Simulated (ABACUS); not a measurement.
Electronic-structure run, with input and output: Ag

System: Ag (Fm-3m, 1 atom in the cell).
Method: Kohn-Sham DFT of a periodic cell, rSCAN, SG15 ONCV 1.2 PBE, no spin polarisation (ABACUS 3.10.1).

The structure derives from an entry of the Crystallography Open Database. It belongs to a series of runs on one base structure; here: bands on the converged density.

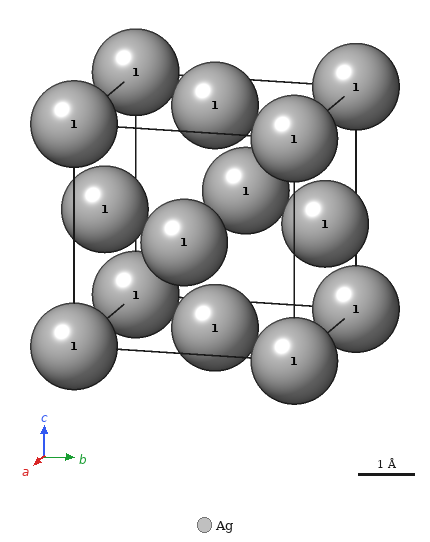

Figure 1. The structure as given in the input (spheres-only view of the cell 4 times as large as that of the calculation, set on its symmetry axes, seen slightly off an axis; atoms are numbered from 1 in the order of the input).

## Key numbers

```json
{"quantity": "outcome", "value": "converged"}
{"quantity": "space group (tolerance 0.01 Å)", "value": "Fm-3m (225)"}
{"quantity": "electrons treated", "value": "19"}
{"quantity": "Fermi energy of the self-consistent step", "value": "18.317 eV"}
{"quantity": "hardware", "value": "4 threads of Intel Xeon (Sapphire Rapids), 16 GiB of memory available, shared host"}
{"quantity": "wall time", "value": "23 s (CPU time 91 s)"}
{"quantity": "peak memory", "value": "0.36 GiB"}
```

## The input
```
INPUT_PARAMETERS
suffix              Ag
calculation         nscf
basis_type          pw
pseudo_dir          ./
symmetry            -1
dft_functional      MGGA_X_RSCAN+MGGA_C_RSCAN
ecutwfc             95.0
pseudo_rcut         10
nspin               1
nbands              20
ks_solver           dav
smearing_method     fd
smearing_sigma      0.00367493
scf_thr             1e-08
scf_nmax            100
mixing_type         broyden
mixing_beta         0.7
mixing_tau          1
init_chg            file
pw_diag_thr         1e-07
out_band            1
kpar                4
```

## File STRU
```
ATOMIC_SPECIES
Ag 107.8682 Ag_ONCV_PBE-1.2.upf

LATTICE_CONSTANT
1.8897261246

LATTICE_VECTORS
0.0000000000 2.0427500000 2.0427500000
2.0427500000 0.0000000000 2.0427500000
2.0427500000 2.0427500000 0.0000000000

ATOMIC_POSITIONS
Direct

Ag
0.0
1
0.0000000000 0.0000000000 0.0000000000 1 1 1
```

## File KPT
```
K_POINTS
12
Line
0.00000000 0.00000000 0.00000000 10 // G
0.50000000 0.00000000 0.50000000 10 // X
0.50000000 0.25000000 0.75000000 10 // W
0.37500000 0.37500000 0.75000000 10 // K
0.00000000 0.00000000 0.00000000 10 // G
0.50000000 0.50000000 0.50000000 10 // L
0.62500000 0.25000000 0.62500000 10 // U
0.50000000 0.25000000 0.75000000 10 // W
0.50000000 0.50000000 0.50000000 10 // L
0.37500000 0.37500000 0.75000000 1 // K
0.62500000 0.25000000 0.62500000 10 // U
0.50000000 0.00000000 0.50000000 1 // X
```

Launch command:
```bash
OMP_NUM_THREADS=1 mpirun -np 4 abacus > log
```

## Output
```
ABACUS v3.10.1

               Atomic-orbital Based Ab-initio Computation at UStc

 ------------------------------------------------------------------------------------

 READING GENERAL INFORMATION
                           global_out_dir = OUT.Ag/
                           global_in_card = INPUT
                               pseudo_dir = ./
                              orbital_dir =
                                    DSIZE = 4
                                    GSIZE = 1

 READING UNITCELL INFORMATION
                                    ntype = 1
                  lattice constant (Bohr) = 1.88973
              lattice constant (Angstrom) = 1

 READING ATOM TYPE 1
                               atom label = Ag
                      L=0, number of zeta = 1
                      L=1, number of zeta = 1
                      L=2, number of zeta = 1
             number of atom for this type = 1

                        TOTAL ATOM NUMBER = 1
DIRECT COORDINATES
    atom                   x                   y                   z     mag                  vx                  vy                  vz
taud_Ag1            0.0000000000        0.0000000000        0.0000000000  0.0000        0.0000000000        0.0000000000        0.0000000000

                          Volume (Bohr^3) = 115.046
                             Volume (A^3) = 17.0481

 Lattice vectors: (Cartesian coordinate: in unit of a_0)
                   +0            +2.04275            +2.04275
             +2.04275                  +0            +2.04275
             +2.04275            +2.04275                  +0
 Reciprocal vectors: (Cartesian coordinate: in unit of 2 pi/a_0)
            -0.244768           +0.244768           +0.244768
            +0.244768           -0.244768           +0.244768
            +0.244768           +0.244768           -0.244768
 The esolver type has been set to : ksdft_pw

                PAO radial cut off (Bohr) = 10

 Read in pseudopotential file is Ag_ONCV_PBE-1.2.upf
                     pseudopotential type = NC
          exchange-correlation functional = PBE
                 nonlocal core correction = 0
                        valence electrons = 19
                                     lmax = 2
                           number of zeta = 0
                     number of projectors = 6
                           L of projector = 0
                           L of projector = 0
                           L of projector = 1
                           L of projector = 1
                           L of projector = 2
                           L of projector = 2
 XC functional updated to : MGGA_X_RSCAN+MGGA_C_RSCAN
          exchange-correlation functional = MGGA_X_RSCAN+MGGA_C_RSCAN
     initial pseudo atomic orbital number = 0

 SETUP THE ELECTRONS NUMBER
            electron number of element Ag = 19
      total electron number of element Ag = 19
            AUTOSET number of electrons:  = 19
                           occupied bands = 10
                                   NBANDS = 20
                                   NLOCAL = 9

%%%%%%%%%%%%%%%%%%%%%%%%%%%%%%%%%%%%%%%%%%%%%%%%%%%%%%%%%%%%%%%%%%%%%%%%%%%%%%%%%%%%%%%%%%%%%%%%%%%%%%%%%%
 Warning: the number of valence electrons in pseudopotential > 11 for Ag: [Kr] 4d10 5s1
 Pseudopotentials with additional electrons can yield (more) accurate outcomes, but may be less efficient.
 If you're confident that your chosen pseudopotential is appropriate, you can safely ignore this warning.
%%%%%%%%%%%%%%%%%%%%%%%%%%%%%%%%%%%%%%%%%%%%%%%%%%%%%%%%%%%%%%%%%%%%%%%%%%%%%%%%%%%%%%%%%%%%%%%%%%%%%%%%%%

 SETUP THE PLANE WAVE BASIS
 energy cutoff for charge/potential (unit:Ry) = 380
            fft grid for charge/potential = [ 36, 36, 36 ]
                        fft grid division = [ 1, 1, 1 ]
        big fft grid for charge/potential = [ 36, 36, 36 ]
                                     nbxx = 46656
                                     nrxx = 46656

 SETUP PLANE WAVES FOR CHARGE/POTENTIAL
                    number of plane waves = 14331
                         number of sticks = 769

 PARALLEL PW FOR CHARGE/POTENTIAL
     PROC   COLUMNS(POT)             PW
        1            769          14331
 --------------- sum -------------------
        1            769          14331
                            number of |g| = 193
                                  max |g| = 34.2094
                                  min |g| = 0

----------- Double Check Mixing Parameters Begin ------------
mixing_type: broyden
mixing_beta: 0.7
mixing_gg0: 1
mixing_gg0_min: 0.1
mixing_ndim: 8
----------- Double Check Mixing Parameters End ------------

 SETUP K-POINTS
                                    nspin = 1
                                   nkstot = 102
K-POINTS DIRECT COORDINATES
 KPOINTS    DIRECT_X    DIRECT_Y    DIRECT_Z  WEIGHT
       1  0.00000000  0.00000000  0.00000000  1.0000
       2  0.05000000  0.00000000  0.05000000  1.0000
       3  0.10000000  0.00000000  0.10000000  1.0000
       4  0.15000000  0.00000000  0.15000000  1.0000
       5  0.20000000  0.00000000  0.20000000  1.0000
       6  0.25000000  0.00000000  0.25000000  1.0000
       7  0.30000000  0.00000000  0.30000000  1.0000
       8  0.35000000  0.00000000  0.35000000  1.0000
       9  0.40000000  0.00000000  0.40000000  1.0000
      10  0.45000000  0.00000000  0.45000000  1.0000
      11  0.50000000  0.00000000  0.50000000  1.0000
      12  0.50000000  0.02500000  0.52500000  1.0000
      13  0.50000000  0.05000000  0.55000000  1.0000
      14  0.50000000  0.07500000  0.57500000  1.0000
      15  0.50000000  0.10000000  0.60000000  1.0000
      16  0.50000000  0.12500000  0.62500000  1.0000
      17  0.50000000  0.15000000  0.65000000  1.0000
      18  0.50000000  0.17500000  0.67500000  1.0000
      19  0.50000000  0.20000000  0.70000000  1.0000
      20  0.50000000  0.22500000  0.72500000  1.0000
      21  0.50000000  0.25000000  0.75000000  1.0000
      22  0.48750000  0.26250000  0.75000000  1.0000
      23  0.47500000  0.27500000  0.75000000  1.0000
      24  0.46250000  0.28750000  0.75000000  1.0000
      25  0.45000000  0.30000000  0.75000000  1.0000
      26  0.43750000  0.31250000  0.75000000  1.0000
      27  0.42500000  0.32500000  0.75000000  1.0000
      28  0.41250000  0.33750000  0.75000000  1.0000
      29  0.40000000  0.35000000  0.75000000  1.0000
      30  0.38750000  0.36250000  0.75000000  1.0000
[... 72 further k points ...]

           k-point number in this process = 26
       minimum distributed K point number = 25

[... K-POINTS CARTESIAN COORDINATES: 26 rows ...]

[... K-POINTS DIRECT COORDINATES: 26 rows ...]

 SETUP PLANE WAVES FOR WAVE FUNCTIONS
     energy cutoff for wavefunc (unit:Ry) = 95
              fft grid for wave functions = [ 36, 36, 36 ]
                    number of plane waves = 2397
                         number of sticks = 241

 PARALLEL PW FOR WAVE FUNCTIONS
     PROC   COLUMNS(POT)             PW
        1            241           2397
 --------------- sum -------------------
        1            241           2397

 SETUP NONLOCAL PSEUDOPOTENTIALS IN PLANE WAVE BASIS
 Ag non-local projectors:
 projector 1 L=0
 projector 2 L=0
 projector 3 L=1
 projector 4 L=1
 projector 5 L=2
 projector 6 L=2
      TOTAL NUMBER OF NONLOCAL PROJECTORS = 18

 Init Non-Local PseudoPotential table :
 Init Non-Local-Pseudopotential done.

                                     npwx = 1820

 -------------------------------------------
 NONSELF-CONSISTENT
 -------------------------------------------
                                 init_chg = file
 try to read charge from file
 Read in the charge density: OUT.Ag//Ag-CHARGE-DENSITY.restart
 try to read kinetic energy density from file
 Read in the kinetic energy density: OUT.Ag//Ag-TAU-DENSITY.restart

 PW ALGORITHM --------------- ION=   1  ELEC=   1--------------------------------
 k(1/102) Iter steps (avg)=11 threshold=1e-07
 k(2/102) Iter steps (avg)=11 threshold=1e-07
 k(3/102) Iter steps (avg)=11 threshold=1e-07
 k(4/102) Iter steps (avg)=21 threshold=1e-07
 k(5/102) Iter steps (avg)=16 threshold=1e-07
 k(6/102) Iter steps (avg)=14 threshold=1e-07
 k(7/102) Iter steps (avg)=14 threshold=1e-07
 k(8/102) Iter steps (avg)=12 threshold=1e-07
 k(9/102) Iter steps (avg)=14 threshold=1e-07
 k(10/102) Iter steps (avg)=22 threshold=1e-07
 k(11/102) Iter steps (avg)=20 threshold=1e-07
 k(12/102) Iter steps (avg)=21 threshold=1e-07
 k(13/102) Iter steps (avg)=19 threshold=1e-07
 k(14/102) Iter steps (avg)=18 threshold=1e-07
 k(15/102) Iter steps (avg)=17 threshold=1e-07
 k(16/102) Iter steps (avg)=17 threshold=1e-07
 k(17/102) Iter steps (avg)=16 threshold=1e-07
 k(18/102) Iter steps (avg)=15 threshold=1e-07
 k(19/102) Iter steps (avg)=15 threshold=1e-07
 k(20/102) Iter steps (avg)=13 threshold=1e-07
 k(21/102) Iter steps (avg)=15 threshold=1e-07
 k(22/102) Iter steps (avg)=14 threshold=1e-07
 k(23/102) Iter steps (avg)=13 threshold=1e-07
 k(24/102) Iter steps (avg)=16 threshold=1e-07
 k(25/102) Iter steps (avg)=17 threshold=1e-07
 k(26/102) Iter steps (avg)=23 threshold=1e-07
[... levels at 26 k points of this process ...]

 Density error is 0.00000000000
                          Error Threshold = 1.00000000000e-07
----------------------------------------------------------
     Energy           Rydberg                 eV
----------------------------------------------------------
 E_KohnSham     -287.6659294834      -3913.8957614399
 E_KS(sigma->0) -287.6658905843      -3913.8952321913
 E_Harris       -287.6659294834      -3913.8957614399
 E_band         -18.0854983767       -246.0658290928
 E_one_elec     -111.3397817280      -1514.8554455768
 E_Hartree      65.3771807215        889.5021769886
 E_xc           -27.3207189328       -371.7174509427
 E_Ewald        -214.3825317460      -2916.8239834117
 E_entropy(-TS) -0.0000777981        -0.0010584973
 E_descf        0.0000000000         0.0000000000
 E_exx          0.0000000000         0.0000000000
 E_Fermi        1.4723509024         20.0323617279
----------------------------------------------------------

 charge density convergence is achieved
 final etot is -3913.8957614 eV
 EFERMI = 20.032361728 eV

 STATE ENERGY(eV) AND OCCUPATIONS    NSPIN == 1
 1/26 kpoint (Cartesian) = 0.0000 0.0000 0.0000 (1807 pws)
       1       -77.1310      0.0196078
       2       -39.6379      0.0196078
       3       -39.6379      0.0196078
       4       -39.6379      0.0196078
       5        9.86582      0.0196078
       6        12.6858      0.0196078
       7        12.6858      0.0196078
       8        12.6858      0.0196078
       9        13.7288      0.0196078
      10        13.7288      0.0196078
      11        34.6735        0.00000
      12        38.3586        0.00000
      13        38.3586        0.00000
      14        38.3586        0.00000
      15        43.1887        0.00000
      16        44.1260        0.00000
      17        44.1260        0.00000
      18        44.1260        0.00000
      19        48.4354        0.00000
      20        48.4354        0.00000

 2/26 kpoint (Cartesian) = 0.0000 0.024477 0.0000 (1820 pws)
       1       -77.1304      0.0196078
       2       -39.6419      0.0196078
       3       -39.6395      0.0196078
       4       -39.6395      0.0196078
       5        9.97433      0.0196078
       6        12.6438      0.0196078
       7        12.7248      0.0196078
       8        12.7248      0.0196078
       9        13.6871      0.0196078
      10        13.7468      0.0196078
      11        34.7016        0.00000
      12        37.8927        0.00000
      13        38.0643        0.00000
      14        38.0643        0.00000
      15        43.8627        0.00000
      16        43.9973        0.00000
      17        43.9973        0.00000
      18        44.3133        0.00000
      19        47.2170        0.00000
      20        49.0315        0.00000

 3/26 kpoint (Cartesian) = 0.0000 0.048954 0.0000 (1820 pws)
       1       -77.1287      0.0196078
       2       -39.6535      0.0196078
       3       -39.6441      0.0196078
       4       -39.6441      0.0196078
       5        10.2906      0.0196078
       6        12.5235      0.0196078
       7        12.8404      0.0196078
       8        12.8404      0.0196078
       9        13.5750      0.0196078
      10        13.7994      0.0196078
      11        34.7800        0.00000
      12        36.9787        0.00000
      13        37.2143        0.00000
      14        37.2143        0.00000
      15        43.9736        0.00000
      16        43.9736        0.00000
      17        44.0806        0.00000
      18        44.8736        0.00000
      19        46.2170        0.00000
      20        50.4212        0.00000

 4/26 kpoint (Cartesian) = 0.0000 0.073430 0.0000 (1808 pws)
       1       -77.1261      0.0196078
       2       -39.6714      0.0196078
       3       -39.6512      0.0196078
       4       -39.6512      0.0196078
       5        10.7760      0.0196078
       6        12.3406      0.0196078
       7        13.0279      0.0196078
       8        13.0279      0.0196078
       9        13.4421      0.0196078
      10        13.8820      0.0196078
      11        34.8938        0.00000
      12        35.9677        0.00000
      13        35.9677        0.00000
      14        36.0706        0.00000
      15        41.5953        0.00000
      16        44.3711        0.00000
      17        44.3711        0.00000
      18        45.8009        0.00000
      19        48.1160        0.00000
      20        52.1202        0.00000

 5/26 kpoint (Cartesian) = 0.0000 0.097907 0.0000 (1808 pws)
       1       -77.1227      0.0196078
       2       -39.6939      0.0196078
       3       -39.6602      0.0196078
       4       -39.6602      0.0196078
       5        11.3102      0.0196078
       6        12.1175      0.0196078
       7        13.2782      0.0196078
       8        13.2782      0.0196078
       9        13.4256      0.0196078
      10        13.9875      0.0196078
      11        34.5460        0.00000
      12        34.5460        0.00000
      13        35.0252        0.00000
      14        35.2150        0.00000
      15        38.9893        0.00000
      16        45.1892        0.00000
      17        45.1892        0.00000
      18        47.0820        0.00000
      19        50.3553        0.00000
      20        51.9227        0.00000

 6/26 kpoint (Cartesian) = 0.0000 0.12238 0.0000 (1812 pws)
       1       -77.1190      0.0196078
       2       -39.7186      0.0196078
       3       -39.6702      0.0196078
       4       -39.6702      0.0196078
       5        11.6171      0.0196078
       6        11.8790      0.0196078
       7        13.5768      0.0196078
       8        13.5768      0.0196078
       9        13.8213      0.0196078
      10        14.1063      0.0196078
      11        33.1185        0.00000
      12        33.1185        0.00000
      13        34.0582        0.00000
      14        35.1580        0.00000
      15        36.9351        0.00000
      16        46.3632        0.00000
      17        46.3632        0.00000
      18        48.6947        0.00000
      19        51.2168        0.00000
      20        52.3398        0.00000

[... levels at 20 further k points ...]

 --------------------------------------------
 !FINAL_ETOT_IS -3913.895761439915 eV
 --------------------------------------------

 Output bands in file: OUT.Ag/BANDS_1.dat
```

## Standard output
```
ABACUS v3.10.1

               Atomic-orbital Based Ab-initio Computation at UStc

 dft_functional readin is: MGGA_X_RSCAN+MGGA_C_RSCAN
 dft_functional in pseudopot file is: PBE
 Please make sure this is what you need

%%%%%%%%%%%%%%%%%%%%%%%%%%%%%%%%%%%%%%%%%%%%%%%%%%%%%%%%%%%%%%%%%%%%%%%%%%%%%%%%%%%%%%%%%%%%%%%%%%%%%%%%%
 Warning: the number of valence electrons in pseudopotential > 11 for Ag: [Kr] 4d10 5s1
 Pseudopotentials with additional electrons can yield (more) accurate outcomes, but may be less efficient.
 If you're confident that your chosen pseudopotential is appropriate, you can safely ignore this warning.
%%%%%%%%%%%%%%%%%%%%%%%%%%%%%%%%%%%%%%%%%%%%%%%%%%%%%%%%%%%%%%%%%%%%%%%%%%%%%%%%%%%%%%%%%%%%%%%%%%%%%%%%%

 UNIFORM GRID DIM        : 36 * 36 * 36
 UNIFORM GRID DIM(BIG)   : 36 * 36 * 36
func,idMGGA_X_RSCAN 493
func,idMGGA_C_RSCAN 494
 ---------------------------------------------------------
 ---------------------------------------------------------
 SPIN    KPOINTS         PROCESSORS  THREADS
 1       102             4           4
 ---------------------------------------------------------
 Use plane wave basis
 ---------------------------------------------------------
 ELEMENT NATOM       XC
 Ag      1
 ---------------------------------------------------------
 Initial plane wave basis and FFT box
 ---------------------------------------------------------
 -------------------------------------------
 NONSELF-CONSISTENT :
 -------------------------------------------
 START CHARGE      : file
 ITER       ETOT/eV          EDIFF/eV         DRHO         DKIN     TIME/s
 DA1     -3.91389576e+03   0.00000000e+00   0.0000e+00   0.0000e+00  22.44
```
